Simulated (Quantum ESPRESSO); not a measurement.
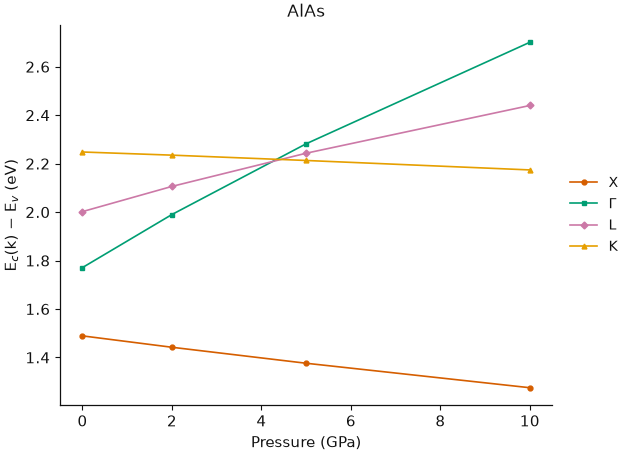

Lowest conduction level at each named k point, counted from the valence-band top at Γ.

System: zincblende AlAs, space group F-43m, 2 atoms in the primitive cell. Cell and atoms are relaxed at each pressure; at 0 GPa, cubic a = 5.732 Å. Computed with Quantum ESPRESSO 7.5: PBE, SSSP 1.3 efficiency PBE, no spin polarisation, no spin-orbit coupling, 8×8×8 k mesh, 857 eV cutoff.

Q: How does each level move from 0 GPa to 10 GPa?

A: X falls by 0.22 eV, Γ rises by 0.93 eV, L rises by 0.44 eV and K falls by 0.08 eV.

Q: Which of these conduction levels is lowest, and does that change?

A: The lowest is the one at X, over the whole range, so among these points the gap stays indirect.

Q: What are the pressure coefficients?

A: Straight lines through the points have slopes of −21 at X, +92 at Γ, +43 at L and −7 at K (meV per GPa). The points bend away from straight lines by up to 0.03 eV, so these are means over the range.

The values:
```csv
pressure,X (eV),Γ (eV),L (eV),K (eV),volume (Å³/atom)
0 GPa,1.49,1.77,2.00,2.25,23.54
2 GPa,1.44,1.99,2.11,2.23,22.89
5 GPa,1.38,2.28,2.24,2.21,22.07
10 GPa,1.27,2.70,2.44,2.17,20.97
```

Spin-orbit coupling is left out, which matters for As. LDA, GGA and most meta-GGA functionals understate gaps.

Run times: 4 timed runs behind this (PBE cell relaxation; inputs of 2 atoms) needed 62 to 76 s of wall time each, on one thread of Arm Neoverse V2. Launch command: `OMP_NUM_THREADS=1 pw.x -in pw.in > pw.out`. The hosts were shared with other jobs.
